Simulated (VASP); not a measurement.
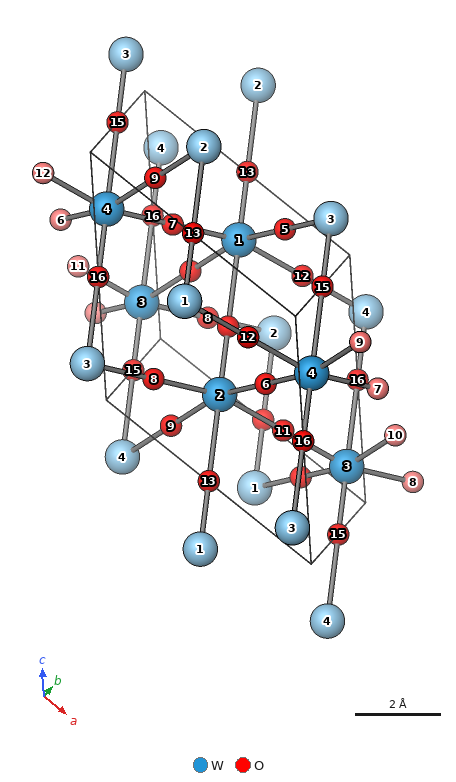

The structure as given in the input (ball-and-stick view of the cell of the calculation, seen slightly off an axis; neighbours outside the cell are drawn fainter; atoms are numbered from 1 in the order of the input). Near neighbours in the crystal (not all of them lie inside the picture): W has 6 O at 1.76 to 2.25 Å; O has 2 W at 1.76 to 2.25 Å.

WO3: molecular dynamics (part 1 of 5)

WO3 (16 atoms in the cell), computed with Kohn-Sham DFT of a periodic cell, PBE, VASP PAW PBE potentials, recommended, no spin polarisation (VASP 6.6.1).

The structure derives from an entry of the Crystallography Open Database. It belongs to a series of runs on one base structure; here: dynamics (nve) at 1800 K, volume × 1.06.

### INCAR
```
SYSTEM = WO3
PREC = Accurate ; ENCUT = 520
EDIFF = 1E-5 ; ISMEAR = -1
SIGMA = 0.1551 ; LREAL = Auto
LASPH = .TRUE. ; NELM = 100
ALGO = Fast ; ISIF = 2
LWAVE = .FALSE. ; LCHARG = .TRUE.
GGA = PE ; NBANDS = 78
IBRION = 0 ; NSW = 28
POTIM = 2.0 ; TEBEG = 1800.0
TEEND = 1800.0 ; ISYM = 0
NELMIN = 4 ; RANDOM_SEED = 11788 0 0
MDALGO = 1 ; ANDERSEN_PROB = 0.0
```

### KPOINTS
```
Automatic mesh
0
Gamma
  2 2 2
  0.5 0.5 0.5
```

### POSCAR
```
WO3
1.0
   -5.4071087586      0.0000000000      4.0119725337
    0.0000000000      5.4071087586     -4.0119725337
    0.0000000000     -5.4071087586     -4.0119725337
W O
4 12
Direct
    0.5000000000      0.7832000000      0.7832000000
    0.5000000000      0.2832000000      0.2832000000
    0.0000000000      0.7168000000      0.2168000000
    0.0000000000      0.2168000000      0.7168000000
    0.7500000000      0.7500000000      0.0000000000
    0.7500000000      0.2500000000      0.5000000000
    0.2500000000      0.5000000000      0.7500000000
    0.2500000000      0.0000000000      0.2500000000
    0.2500000000      0.2500000000      0.0000000000
    0.2500000000      0.7500000000      0.5000000000
    0.7500000000      0.5000000000      0.2500000000
    0.7500000000      0.0000000000      0.7500000000
    0.5000000000      0.0030000000      0.0030000000
    0.5000000000      0.5030000000      0.5030000000
    0.0000000000      0.4970000000      0.9970000000
    0.0000000000      0.9970000000      0.4970000000
```

Machine: 1 thread of Intel Xeon (Granite Rapids), 64 GiB of memory available, shared host.

Run as:
```bash
cat potpaw_PBE.64/W_sv/POTCAR potpaw_PBE.64/O/POTCAR > POTCAR
mpirun -np 1 vasp_std > vasp.out
```

### OSZICAR
```
N       E                     dE             d eps       ncg     rms          rms(c)
DAV:   1     0.148603001675E+04    0.14860E+04   -0.73838E+04   648   0.169E+03
DAV:   2    -0.518868709747E+02   -0.15379E+04   -0.14771E+04   730   0.494E+02
DAV:   3    -0.179605586334E+03   -0.12772E+03   -0.12623E+03   698   0.149E+02
DAV:   4    -0.182939705029E+03   -0.33341E+01   -0.33138E+01   728   0.253E+01
DAV:   5    -0.183013074241E+03   -0.73369E-01   -0.73264E-01   698   0.377E+00    0.911E+01
RMM:   6    -0.146488755280E+03    0.36524E+02   -0.16452E+02   730   0.433E+01    0.246E+01
RMM:   7    -0.145549404740E+03    0.93935E+00   -0.13553E+01   689   0.130E+01    0.182E+01
RMM:   8    -0.145561233398E+03   -0.11829E-01   -0.55138E+00   748   0.687E+00    0.286E+00
RMM:   9    -0.145544772246E+03    0.16461E-01   -0.59763E-01   784   0.258E+00    0.933E-01
RMM:  10    -0.145548944400E+03   -0.41722E-02   -0.75801E-02   768   0.102E+00    0.662E-01
RMM:  11    -0.145549552102E+03   -0.60770E-03   -0.11847E-02   780   0.480E-01    0.193E-01
RMM:  12    -0.145549611605E+03   -0.59503E-04   -0.28679E-03   801   0.207E-01    0.879E-02
RMM:  13    -0.145549647318E+03   -0.35713E-04   -0.55269E-04   825   0.913E-02    0.659E-02
RMM:  14    -0.145549640617E+03    0.67007E-05   -0.10045E-04   651   0.392E-02    0.146E-02
RMM:  15    -0.145549641144E+03   -0.52656E-06   -0.15825E-05   386   0.154E-02
      1 T=  1801. E= -.14205858E+03 F= -.14554964E+03 E0= -.14550652E+03  EK= 0.34911E+01 SP= 0.00E+00 SK= 0.00E+00
       N       E                     dE             d eps       ncg     rms          rms(c)
DAV:   1    -0.145352880554E+03    0.19676E+00   -0.71229E+01   668   0.360E+01    0.188E+00
RMM:   2    -0.145482635299E+03   -0.12975E+00   -0.15170E+00   737   0.525E+00    0.115E+00
RMM:   3    -0.145494230245E+03   -0.11595E-01   -0.19120E-01   714   0.185E+00    0.700E-01
RMM:   4    -0.145494486382E+03   -0.25614E-03   -0.37472E-02   841   0.725E-01    0.215E-01
RMM:   5    -0.145494837127E+03   -0.35074E-03   -0.59471E-03   898   0.292E-01    0.692E-02
RMM:   6    -0.145494894146E+03   -0.57019E-04   -0.79867E-04   892   0.108E-01    0.425E-02
RMM:   7    -0.145494903829E+03   -0.96831E-05   -0.10683E-04   755   0.391E-02    0.102E-02
RMM:   8    -0.145494906053E+03   -0.22242E-05   -0.19403E-05   389   0.175E-02
      2 T=  1773. E= -.14205804E+03 F= -.14549491E+03 E0= -.14545169E+03  EK= 0.34369E+01 SP= 0.00E+00 SK= 0.00E+00
       N       E                     dE             d eps       ncg     rms          rms(c)
DAV:   1    -0.145294327759E+03    0.20058E+00   -0.16082E+00   706   0.107E+01    0.405E-01
RMM:   2    -0.145329674748E+03   -0.35347E-01   -0.36463E-01   727   0.239E+00    0.273E-01
RMM:   3    -0.145334036816E+03   -0.43621E-02   -0.55784E-02   754   0.785E-01    0.225E-01
RMM:   4    -0.145334634793E+03   -0.59798E-03   -0.10303E-02   913   0.288E-01    0.153E-01
RMM:   5    -0.145334630528E+03    0.42648E-05   -0.83516E-04   854   0.905E-02    0.885E-02
RMM:   6    -0.145334641036E+03   -0.10508E-04   -0.20743E-04   705   0.544E-02    0.299E-02
RMM:   7    -0.145334647422E+03   -0.63868E-05   -0.58844E-05   575   0.244E-02
      3 T=  1691. E= -.14205686E+03 F= -.14533465E+03 E0= -.14529233E+03  EK= 0.32778E+01 SP= 0.00E+00 SK= 0.00E+00
       N       E                     dE             d eps       ncg     rms          rms(c)
DAV:   1    -0.145034686531E+03    0.29995E+00   -0.21870E+00   718   0.109E+01    0.539E-01
RMM:   2    -0.145081798462E+03   -0.47112E-01   -0.48243E-01   722   0.284E+00    0.200E-01
RMM:   3    -0.145088824637E+03   -0.70262E-02   -0.83203E-02   807   0.948E-01    0.185E-01
RMM:   4    -0.145089505743E+03   -0.68111E-03   -0.10913E-02   908   0.313E-01    0.124E-01
RMM:   5    -0.145089505235E+03    0.50843E-06   -0.94891E-04   846   0.111E-01    0.454E-02
RMM:   6    -0.145089525613E+03   -0.20378E-04   -0.20217E-04   806   0.519E-02    0.241E-02
RMM:   7    -0.145089523805E+03    0.18081E-05   -0.33307E-05   441   0.199E-02
      4 T=  1565. E= -.14205525E+03 F= -.14508952E+03 E0= -.14504869E+03  EK= 0.30343E+01 SP= 0.00E+00 SK= 0.00E+00
       N       E                     dE             d eps       ncg     rms          rms(c)
DAV:   1    -0.144754405888E+03    0.33512E+00   -0.57663E-01   820   0.881E+00    0.363E-01
RMM:   2    -0.144784940124E+03   -0.30534E-01   -0.31195E-01   667   0.229E+00    0.154E-01
RMM:   3    -0.144787633424E+03   -0.26933E-02   -0.39303E-02   758   0.694E-01    0.138E-01
RMM:   4    -0.144788136296E+03   -0.50287E-03   -0.69126E-03   901   0.242E-01    0.100E-01
RMM:   5    -0.144788132060E+03    0.42353E-05   -0.67233E-04   857   0.877E-02    0.523E-02
RMM:   6    -0.144788139634E+03   -0.75741E-05   -0.14061E-04   735   0.429E-02    0.141E-02
RMM:   7    -0.144788140952E+03   -0.13174E-05   -0.23178E-05   411   0.172E-02
      5 T=  1410. E= -.14205344E+03 F= -.14478814E+03 E0= -.14474919E+03  EK= 0.27347E+01 SP= 0.00E+00 SK= 0.00E+00
       N       E                     dE             d eps       ncg     rms          rms(c)
DAV:   1    -0.144442067115E+03    0.34607E+00   -0.21211E-01   832   0.781E+00    0.271E-01
RMM:   2    -0.144461011008E+03   -0.18944E-01   -0.19306E-01   642   0.185E+00    0.133E-01
RMM:   3    -0.144461851241E+03   -0.84023E-03   -0.17114E-02   702   0.515E-01    0.106E-01
RMM:   4    -0.144462161653E+03   -0.31041E-03   -0.41066E-03   888   0.182E-01    0.741E-02
RMM:   5    -0.144462164930E+03   -0.32765E-05   -0.39316E-04   836   0.650E-02    0.408E-02
RMM:   6    -0.144462165623E+03   -0.69295E-06   -0.81833E-05   683   0.334E-02
      6 T=  1243. E= -.14205182E+03 F= -.14446217E+03 E0= -.14442515E+03  EK= 0.24103E+01 SP= 0.00E+00 SK= 0.00E+00
       N       E                     dE             d eps       ncg     rms          rms(c)
DAV:   1    -0.144126329930E+03    0.33583E+00   -0.11628E-01   900   0.714E+00    0.224E-01
RMM:   2    -0.144139380620E+03   -0.13051E-01   -0.13361E-01   636   0.156E+00    0.119E-01
RMM:   3    -0.144140059396E+03   -0.67878E-03   -0.12189E-02   700   0.430E-01    0.920E-02
RMM:   4    -0.144140248182E+03   -0.18879E-03   -0.26141E-03   867   0.151E-01    0.585E-02
RMM:   5    -0.144140259348E+03   -0.11166E-04   -0.30173E-04   799   0.573E-02    0.295E-02
RMM:   6    -0.144140262211E+03   -0.28634E-05   -0.61381E-05   569   0.270E-02
      7 T=  1078. E= -.14205030E+03 F= -.14414026E+03 E0= -.14410493E+03  EK= 0.20900E+01 SP= 0.00E+00 SK= 0.00E+00
       N       E                     dE             d eps       ncg     rms          rms(c)
DAV:   1    -0.143835162376E+03    0.30510E+00   -0.66679E-02   896   0.655E+00    0.165E-01
RMM:   2    -0.143844450233E+03   -0.92879E-02   -0.94775E-02   629   0.131E+00    0.118E-01
RMM:   3    -0.143844757172E+03   -0.30694E-03   -0.71582E-03   665   0.349E-01    0.951E-02
RMM:   4    -0.143844844478E+03   -0.87306E-04   -0.16559E-03   857   0.122E-01    0.615E-02
RMM:   5    -0.143844843452E+03    0.10264E-05   -0.19365E-04   766   0.453E-02    0.357E-02
RMM:   6    -0.143844842091E+03    0.13606E-05   -0.50906E-05   557   0.258E-02
      8 T=   926. E= -.14204949E+03 F= -.14384484E+03 E0= -.14381076E+03  EK= 0.17954E+01 SP= 0.00E+00 SK= 0.00E+00
       N       E                     dE             d eps       ncg     rms          rms(c)
DAV:   1    -0.143582917835E+03    0.26193E+00   -0.47549E-02   980   0.602E+00    0.145E-01
RMM:   2    -0.143589436968E+03   -0.65191E-02   -0.67168E-02   629   0.111E+00    0.115E-01
RMM:   3    -0.143589654037E+03   -0.21707E-03   -0.49510E-03   661   0.296E-01    0.905E-02
RMM:   4    -0.143589708686E+03   -0.54649E-04   -0.11517E-03   848   0.103E-01    0.554E-02
RMM:   5    -0.143589707828E+03    0.85753E-06   -0.13844E-04   745   0.389E-02    0.302E-02
RMM:   6    -0.143589707568E+03    0.26016E-06   -0.37503E-05   486   0.224E-02
      9 T=   795. E= -.14204921E+03 F= -.14358971E+03 E0= -.14355638E+03  EK= 0.15405E+01 SP= 0.00E+00 SK= 0.00E+00
       N       E                     dE             d eps       ncg     rms          rms(c)
DAV:   1    -0.143375426590E+03    0.21428E+00   -0.40786E-02  1036   0.563E+00    0.123E-01
RMM:   2    -0.143380369046E+03   -0.49425E-02   -0.51055E-02   628   0.963E-01    0.117E-01
RMM:   3    -0.143380496710E+03   -0.12766E-03   -0.33365E-03   645   0.256E-01    0.940E-02
RMM:   4    -0.143380515004E+03   -0.18294E-04   -0.77735E-04   825   0.891E-02    0.569E-02
RMM:   5    -0.143380512416E+03    0.25876E-05   -0.97761E-05   682   0.337E-02
     10 T=   687. E= -.14204912E+03 F= -.14338051E+03 E0= -.14334753E+03  EK= 0.13314E+01 SP= 0.00E+00 SK= 0.00E+00
       N       E                     dE             d eps       ncg     rms          rms(c)
DAV:   1    -0.143212614335E+03    0.16790E+00   -0.29912E-02  1052   0.532E+00    0.113E-01
RMM:   2    -0.143216416548E+03   -0.38022E-02   -0.39309E-02   628   0.850E-01    0.128E-01
RMM:   3    -0.143216558452E+03   -0.14190E-03   -0.29325E-03   650   0.232E-01    0.105E-01
RMM:   4    -0.143216561538E+03   -0.30863E-05   -0.62633E-04   817   0.835E-02    0.536E-02
RMM:   5    -0.143216565666E+03   -0.41282E-05   -0.98303E-05   672   0.317E-02
     11 T=   602. E= -.14204919E+03 F= -.14321657E+03 E0= -.14318365E+03  EK= 0.11674E+01 SP= 0.00E+00 SK= 0.00E+00
       N       E                     dE             d eps       ncg     rms          rms(c)
DAV:   1    -0.143090118828E+03    0.12644E+00   -0.35701E-02  1076   0.512E+00    0.125E-01
RMM:   2    -0.143093737715E+03   -0.36189E-02   -0.38273E-02   635   0.827E-01    0.134E-01
RMM:   3    -0.143093872288E+03   -0.13457E-03   -0.30400E-03   670   0.227E-01    0.108E-01
RMM:   4    -0.143093880201E+03   -0.79124E-05   -0.62053E-04   823   0.787E-02    0.725E-02
RMM:   5    -0.143093873184E+03    0.70170E-05   -0.95676E-05   715   0.336E-02
     12 T=   539. E= -.14204932E+03 F= -.14309387E+03 E0= -.14306106E+03  EK= 0.10446E+01 SP= 0.00E+00 SK= 0.00E+00
       N       E                     dE             d eps       ncg     rms          rms(c)
DAV:   1    -0.143005219866E+03    0.88660E-01   -0.38479E-02  1078   0.491E+00    0.104E-01
RMM:   2    -0.143008364937E+03   -0.31451E-02   -0.33049E-02   636   0.774E-01    0.138E-01
RMM:   3    -0.143008498301E+03   -0.13336E-03   -0.25953E-03   651   0.216E-01    0.112E-01
RMM:   4    -0.143008507376E+03   -0.90751E-05   -0.53816E-04   814   0.757E-02    0.729E-02
RMM:   5    -0.143008504795E+03    0.25811E-05   -0.82663E-05   659   0.310E-02
     13 T=   495. E= -.14204956E+03 F= -.14300850E+03 E0= -.14297607E+03  EK= 0.95895E+00 SP= 0.00E+00 SK= 0.00E+00
       N       E                     dE             d eps       ncg     rms          rms(c)
DAV:   1    -0.142953986944E+03    0.54520E-01   -0.31916E-02  1076   0.474E+00    0.113E-01
RMM:   2    -0.142956856183E+03   -0.28692E-02   -0.30724E-02   644   0.730E-01    0.126E-01
RMM:   3    -0.142956960313E+03   -0.10413E-03   -0.25113E-03   682   0.202E-01    0.103E-01
RMM:   4    -0.142956973622E+03   -0.13308E-04   -0.54387E-04   822   0.710E-02    0.749E-02
RMM:   5    -0.142956960968E+03    0.12654E-04   -0.90970E-05   692   0.341E-02    0.369E-02
RMM:   6    -0.142956963792E+03   -0.28244E-05   -0.35999E-05   472   0.215E-02
     14 T=   468. E= -.14204991E+03 F= -.14295696E+03 E0= -.14292542E+03  EK= 0.90705E+00 SP= 0.00E+00 SK= 0.00E+00
       N       E                     dE             d eps       ncg     rms          rms(c)
DAV:   1    -0.142931747321E+03    0.25214E-01   -0.25723E-02  1064   0.459E+00    0.878E-02
RMM:   2    -0.142934272500E+03   -0.25252E-02   -0.26766E-02   640   0.680E-01    0.106E-01
RMM:   3    -0.142934374005E+03   -0.10151E-03   -0.21241E-03   666   0.189E-01    0.869E-02
RMM:   4    -0.142934380458E+03   -0.64522E-05   -0.52184E-04   812   0.672E-02    0.512E-02
RMM:   5    -0.142934379104E+03    0.13532E-05   -0.65373E-05   595   0.259E-02
     15 T=   456. E= -.14205033E+03 F= -.14293438E+03 E0= -.14290435E+03  EK= 0.88405E+00 SP= 0.00E+00 SK= 0.00E+00
       N       E                     dE             d eps       ncg     rms          rms(c)
DAV:   1    -0.142931598685E+03    0.27818E-02   -0.24593E-02  1156   0.446E+00    0.846E-02
RMM:   2    -0.142933755368E+03   -0.21567E-02   -0.22981E-02   637   0.641E-01    0.534E-02
RMM:   3    -0.142933880351E+03   -0.12498E-03   -0.20604E-03   685   0.179E-01    0.408E-02
RMM:   4    -0.142933898955E+03   -0.18605E-04   -0.38070E-04   816   0.622E-02    0.255E-02
RMM:   5    -0.142933897429E+03    0.15268E-05   -0.51087E-05   560   0.256E-02
     16 T=   455. E= -.14205087E+03 F= -.14293390E+03 E0= -.14290596E+03  EK= 0.88303E+00 SP= 0.00E+00 SK= 0.00E+00
       N       E                     dE             d eps       ncg     rms          rms(c)
DAV:   1    -0.142946013927E+03   -0.12115E-01   -0.32442E-02  1140   0.443E+00    0.827E-02
RMM:   2    -0.142948569275E+03   -0.25553E-02   -0.26865E-02   636   0.679E-01    0.662E-02
RMM:   3    -0.142948678733E+03   -0.10946E-03   -0.22033E-03   677   0.195E-01    0.543E-02
RMM:   4    -0.142948694756E+03   -0.16024E-04   -0.47761E-04   807   0.679E-02    0.369E-02
RMM:   5    -0.142948685658E+03    0.90983E-05   -0.64767E-05   658   0.299E-02
     17 T=   463. E= -.14205113E+03 F= -.14294869E+03 E0= -.14292319E+03  EK= 0.89756E+00 SP= 0.00E+00 SK= 0.00E+00
       N       E                     dE             d eps       ncg     rms          rms(c)
DAV:   1    -0.142973849353E+03   -0.25155E-01   -0.38843E-02  1072   0.447E+00    0.984E-02
RMM:   2    -0.142977067883E+03   -0.32185E-02   -0.33865E-02   643   0.746E-01    0.117E-01
RMM:   3    -0.142977343232E+03   -0.27535E-03   -0.40311E-03   713   0.225E-01    0.979E-02
RMM:   4    -0.142977366575E+03   -0.23343E-04   -0.76519E-04   838   0.831E-02    0.529E-02
RMM:   5    -0.142977369356E+03   -0.27809E-05   -0.94093E-05   671   0.311E-02
     18 T=   478. E= -.14205081E+03 F= -.14297737E+03 E0= -.14295443E+03  EK= 0.92656E+00 SP= 0.00E+00 SK= 0.00E+00
       N       E                     dE             d eps       ncg     rms          rms(c)
DAV:   1    -0.143023839728E+03   -0.46473E-01   -0.47802E-02  1020   0.455E+00    0.131E-01
RMM:   2    -0.143027561727E+03   -0.37220E-02   -0.39565E-02   639   0.811E-01    0.149E-01
RMM:   3    -0.143027733544E+03   -0.17182E-03   -0.34282E-03   681   0.237E-01    0.123E-01
RMM:   4    -0.143027763214E+03   -0.29670E-04   -0.85709E-04   842   0.862E-02    0.638E-02
RMM:   5    -0.143027762789E+03    0.42469E-06   -0.90225E-05   716   0.326E-02
     19 T=   504. E= -.14204987E+03 F= -.14302776E+03 E0= -.14300718E+03  EK= 0.97790E+00 SP= 0.00E+00 SK= 0.00E+00
       N       E                     dE             d eps       ncg     rms          rms(c)
DAV:   1    -0.143111353548E+03   -0.83590E-01   -0.41049E-02   908   0.468E+00    0.122E-01
RMM:   2    -0.143115393241E+03   -0.40397E-02   -0.42436E-02   648   0.851E-01    0.158E-01
RMM:   3    -0.143115626990E+03   -0.23375E-03   -0.41725E-03   709   0.253E-01    0.133E-01
RMM:   4    -0.143115647418E+03   -0.20428E-04   -0.90583E-04   841   0.915E-02    0.836E-02
RMM:   5    -0.143115648359E+03   -0.94129E-06   -0.12221E-04   748   0.350E-02    0.507E-02
RMM:   6    -0.143115648579E+03   -0.22012E-06   -0.25407E-05   420   0.191E-02
     20 T=   550. E= -.14204886E+03 F= -.14311565E+03 E0= -.14309709E+03  EK= 0.10668E+01 SP= 0.00E+00 SK= 0.00E+00
       N       E                     dE             d eps       ncg     rms          rms(c)
DAV:   1    -0.143252522729E+03   -0.13687E+00   -0.46161E-02   986   0.492E+00    0.135E-01
RMM:   2    -0.143256577767E+03   -0.40550E-02   -0.42531E-02   629   0.858E-01    0.160E-01
RMM:   3    -0.143256738074E+03   -0.16031E-03   -0.34874E-03   670   0.240E-01    0.135E-01
RMM:   4    -0.143256745230E+03   -0.71555E-05   -0.84332E-04   814   0.900E-02    0.667E-02
RMM:   5    -0.143256749454E+03   -0.42237E-05   -0.12262E-04   734   0.338E-02    0.464E-02
RMM:   6    -0.143256744990E+03    0.44642E-05   -0.29202E-05   448   0.184E-02
     21 T=   623. E= -.14204858E+03 F= -.14325674E+03 E0= -.14323984E+03  EK= 0.12082E+01 SP= 0.00E+00 SK= 0.00E+00
       N       E                     dE             d eps       ncg     rms          rms(c)
DAV:   1    -0.143450662725E+03   -0.19391E+00   -0.39696E-02   998   0.526E+00    0.118E-01
RMM:   2    -0.143454825379E+03   -0.41627E-02   -0.43523E-02   627   0.879E-01    0.111E-01
RMM:   3    -0.143455016688E+03   -0.19131E-03   -0.36789E-03   684   0.234E-01    0.930E-02
RMM:   4    -0.143455030246E+03   -0.13558E-04   -0.71109E-04   807   0.828E-02    0.522E-02
RMM:   5    -0.143455033565E+03   -0.33186E-05   -0.98867E-05   681   0.312E-02
     22 T=   725. E= -.14204970E+03 F= -.14345503E+03 E0= -.14343940E+03  EK= 0.14053E+01 SP= 0.00E+00 SK= 0.00E+00
       N       E                     dE             d eps       ncg     rms          rms(c)
DAV:   1    -0.143689343155E+03   -0.23431E+00   -0.48919E-02  1072   0.570E+00    0.125E-01
```

The PBE dynamics run behind this (16 atoms in its input) took 16 min on one MPI rank of Intel Xeon 6975P-C (Granite Rapids). The machine was shared with other jobs.
